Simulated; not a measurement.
# Single-point calculation, with input and output: NbO$_{2}$

System: NbO$_{2}$ (P4₂/mnm, 6 atoms in the cell).
Method: DFT, PBE, plane waves, PAW, no spin polarisation.

The structure derives from a Materials Project entry. Figures and captions count atoms from 1; the log counts them from 0 in places.

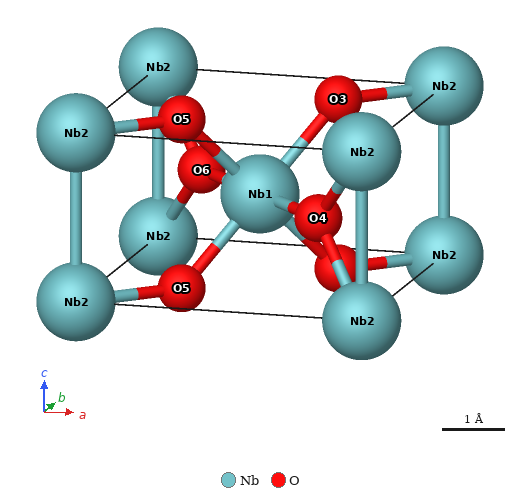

Fig. 1: The structure as given in the input (ball-and-stick view of the cell of the calculation, seen slightly off an axis; atoms are numbered from 1 in the order of the input).

### Results in brief

```tsv
quantity	value
outcome	converged
space group (tolerance 0.01 Å)	P4₂/mnm (136)
electrons treated	50
free energy	−11379.1945 eV
Fermi energy	13.801 eV
gap on the k-point mesh	none (metallic)
pressure	20.00 GPa
largest force (length of the vector)	0.009 eV/Å
hardware	1 thread of Intel Xeon @ 2.50GHz (Skylake/Cascade Lake), 16 GiB of memory available, shared host
wall time	38 s
peak memory	0.81 GiB
```

### Notes

Settings chosen away from the usual ones: scf.algorithm set to direct_min. The cell is under a pressure of 20.0 GPa at this level, so it is not at its equilibrium volume.

### The input
```yaml
crystal:
  lattice:
    - [4.8566846452, 0.0, 0.0]
    - [0.0, 4.8566846452, 0.0]
    - [0.0, 0.0, 2.835238395]
  atoms:
    - { symbol: Nb, position: [0.5, 0.5, 0.5] }
    - { symbol: Nb, position: [0.0, 0.0, 0.0] }
    - { symbol: O, position: [0.7129519938, 0.7129519938, 0.0] }
    - { symbol: O, position: [0.7870480062, 0.2129519938, 0.5] }
    - { symbol: O, position: [0.2870480062, 0.2870480062, 0.0] }
    - { symbol: O, position: [0.2129519938, 0.7870480062, 0.5] }
basis:
  ecutwfc: 420
kpoints:
  mp_grid: { grid: [8, 8, 12] }
hamiltonian:
  xc: pbe
scf:
  occupations: { method: gaussian, width: 0.1 }
  algorithm: direct_min
output:
  forces: true
  eigenvalues: true
  stress: true
```

Launched with:
```bash
dft run input.yaml --threads 1 --pin off --max-ram 2560MiB --backend cpu --events-out ev --progress --plain --runs-dir out
```

### Log
```
Engine: dft, x86_64-unknown-linux-gnu
Pseudopotentials: kind: paw
Pseudopotential: Nb, paw, valence charge 13, recommended cutoff 420 eV (normal), Nb.paw
Pseudopotential: O, paw, valence charge 6, recommended cutoff 420 eV (normal), O.paw
Functional definition: PBE
  parameter kappa = 0.804
  parameter beta = 0.06672455060314922
  exchange = pbe_x(kappa = kappa, mu = beta*pi^2/3)
  correlation = pbe_c(beta = beta)
Crystal: 6 atoms, lattice volume = 66.876 Å³
Basis set: ecut = 420 eV, 1317 PW (Γ), exchange–correlation on 72×72×40 points (8 copies of the dense FFT grid, shifted against one another)
Bands: 31, of which v1, the nominal top of the filled ones, is band 25 counted from 1 (24 counted from 0)
Symmetry: 16 space group operations
Space group: P42/mnm (ITA 136), of the structure as read, at distance tolerance 4.1e-5 Å
k-points: 105 of 768
Non-local potential: Nb, projectors of the file, l = 0: 3, l = 1: 2, l = 2: 2, l = 3: 1
Non-local potential: O, projectors of the file, l = 0: 2, l = 1: 2, l = 2: 1
PAW form: soft (Blöchl's): semilocal exchange-correlation on the pseudo side does not see the compensation charge
PAW one-centre angular grid: Nb, 590 points (default); XC on 64 Gauss nodes
PAW one-centre angular grid: O, 110 points (default); XC on 64 Gauss nodes
Initial density: superposition of atomic densities (neutral atoms: chi_scale 0, normalization atom), corrected by the library's trained network
Initial wavefunctions: pseudopotential atomic-orbital guess
Functional: x = pbe(κ = 0.804, μ = 0.2195149727645171), c = pbe(β = 0.06672455060314922)
SCF iter   1: F=—  HF=-11379.196970 eV  |F-HF|=—  |Δ(HF+E_count)|=         —  Δρ=7.10e-3  dr2=2.23e-2  ethr=1.77e-3  ⟨swp⟩=5.4  Hψ=14111  notcnv=0
preconditioner: auto → LDOS  [metal: Δε(μ)=0.010 eV  Ē_g=10.966 eV  σ=0.100 eV  W_gap=0.06  n_scr=22 (ndim 8)  ℏωp=26.5 eV  f_vac=0.037  D(μ)=3.33/eV (n_scr^D=38)  β→1.0]
SCF iter   2: F=—  HF=-11379.196113 eV  |F-HF|=—  |Δ(HF+E_count)|=   8.57e-4  Δρ=3.23e-3  dr2=6.12e-3  ethr=4.46e-5  ⟨swp⟩=4.1  Hψ=9088  notcnv=0  defer=12
iter 3 solved again at ethr=9.16e-8 eV; its pass at ethr=1.22e-5 eV (dr2=4.58e-5 eV) is discarded
SCF iter   3: F=—  HF=-11379.194510 eV  |F-HF|=—  |Δ(HF+E_count)|=   1.60e-3  Δρ=3.36e-4  dr2=4.41e-5  ethr=9.16e-8  ⟨swp⟩=3.9  Hψ=14495  notcnv=0  defer=1
SCF iter   4: F=—  HF=-11379.194497 eV  |F-HF|=—  |Δ(HF+E_count)|=   1.36e-5  Δρ=1.65e-5  dr2=1.20e-7  ethr=8.81e-8  ⟨swp⟩=2.0  Hψ=5929  notcnv=0  defer=1
SCF iter   5: F=-11379.194497 eV  HF=-11379.194497 eV  |F-HF|=1.02e-8  |Δ(HF+E_count)|=  1.80e-10  Δρ=5.56e-6  dr2=1.15e-8  ethr=2.41e-10  ⟨swp⟩=4.0  Hψ=8806  notcnv=0
SCF 1 converged in 5 iterations: F = -11379.194497 eV  dr2 = 1.15e-8
  Residual-converged pass: ⟨swp⟩=3.0  Hψ=7220  notcnv=0  max |occ|·‖R‖ = 6.5e-6 eV (tolerance 6.7e-6 eV)  dr2=1.23e-8  dr2_onsite=1.39e-9  max |Δocc| = 7.1e-9
  greatest PAW one-centre occupation: 0.999 electrons in one spin orbital (limit 2), on the Nb atom at site 0 (counted from 0), in its partial waves of l = 0
SCF converged after 5 iterations
Stability not checked: this state was not tested for a lower state beside it, because a direct minimisation reached the state, and no test of it is asked (direct_minimisation; see scf.lower_state_search)
Free energy (F): -11379.194497 eV
Harris-Foulkes:  -11379.194497 eV  (|F-HF|=1.02e-8)
Internal energy: -11379.177715 eV  (E = F + TS)
E sigma→0 (E₀):  -11379.186106 eV
Entropy (-TS):   -0.016781 eV (-2.797 meV/atom)
Fermi energy:    13.801497 eV
--- Per-component energies (eV) ---
  E_band       = -225.448356
  E_kinetic    = 1501.836100
  E_local      = -3032.782619  (includes V_loc(G=0)·N_el)
  E_nonlocal   = 425.942777
  E_hartree    = 1021.495315
  E_xc         = -649.199227
  E_vxc        = -806.485713  (∫ρ·V_xc dr)
  E_paw        = -6778.458494  (= ΣΔE_a)
  E_vpaw       = -356.956012  (= ΣTr[D̂ρ^β])
  E_aug_tail   = 0.009899  (compensation charges beyond the density's cutoff)
  E_ewald      = -3868.021466
  E_smearing   = -0.016781  (= −TS)
  E_closure    = 0.000000  (closes the sum)
  Σ components = -11379.194497   (vs F -11379.194497, Δ=0.00e0)
--- Forces (eV/Å), atoms counted from 1 ---
  atom   1  Nb     0.00000000     0.00000000     0.00000000
  atom   2  Nb     0.00000000    -0.00000000     0.00000000
  atom   3  O      0.00614037     0.00614037     0.00000000
  atom   4  O     -0.00614037     0.00614037     0.00000000
  atom   5  O     -0.00614037    -0.00614037     0.00000000
  atom   6  O      0.00614037    -0.00614037     0.00000000
  max |Σ_I F_I| component: 1.73e-18 eV/Å
--- Stress (GPa, compression-positive) ---
       19.969231       0.000000       0.000000
        0.000000      19.969231       0.000000
        0.000000       0.000000      20.059418
  P = ⅓ Tr σ = 19.9993 GPa (199.993 kbar)
--- Band table (eV; the first three rows and the last of 105) ---
  k-point 0: bands = ["-42.7242", "-42.6987", "-19.2257", "-19.2257", "-18.8075", "-18.8075", "-18.3555", "-18.3029", "-6.9275", "-6.3321", "-4.9735", "-4.9735", "4.9692", "5.3597", "5.6116", "7.6744", "7.6744", "8.6315", "8.6315", "9.6405", "10.0432", "10.0432", "10.2928", "10.9000", "12.2332", "12.5617", "14.0638", "15.0845", "15.0845", "17.7610", "17.7610"]
  k-point 1: bands = ["-42.7152", "-42.6905", "-19.2106", "-19.2106", "-18.7945", "-18.7945", "-18.4451", "-18.3957", "-6.8390", "-6.2639", "-5.0312", "-5.0312", "5.0970", "5.5172", "5.7009", "7.3951", "7.3951", "8.9034", "8.9034", "9.3340", "9.9380", "9.9380", "9.9418", "10.8680", "12.4689", "12.8488", "14.0380", "15.0027", "15.0027", "17.6680", "17.9273"]
  k-point 2: bands = ["-42.6904", "-42.6682", "-19.1698", "-19.1698", "-18.7575", "-18.7575", "-18.6833", "-18.6421", "-6.5994", "-6.0831", "-5.1903", "-5.1903", "5.4389", "5.9350", "5.9658", "6.9898", "6.9898", "8.6377", "9.1802", "9.2890", "9.2890", "9.6063", "9.6063", "10.7375", "13.0672", "13.5465", "14.0022", "14.8962", "14.8962", "17.3965", "18.3311"]
  k-point 104: bands = ["-42.5813", "-42.5813", "-19.5688", "-19.5688", "-19.0166", "-19.0166", "-18.5861", "-18.5861", "-5.9155", "-5.9155", "-5.4409", "-5.4409", "6.2830", "6.2830", "6.6259", "6.6259", "7.2627", "7.2627", "7.5836", "7.5836", "9.3100", "9.3100", "10.2322", "10.2322", "14.5707", "14.5707", "14.7256", "14.7256", "17.3814", "17.3814", "19.9467"]
```
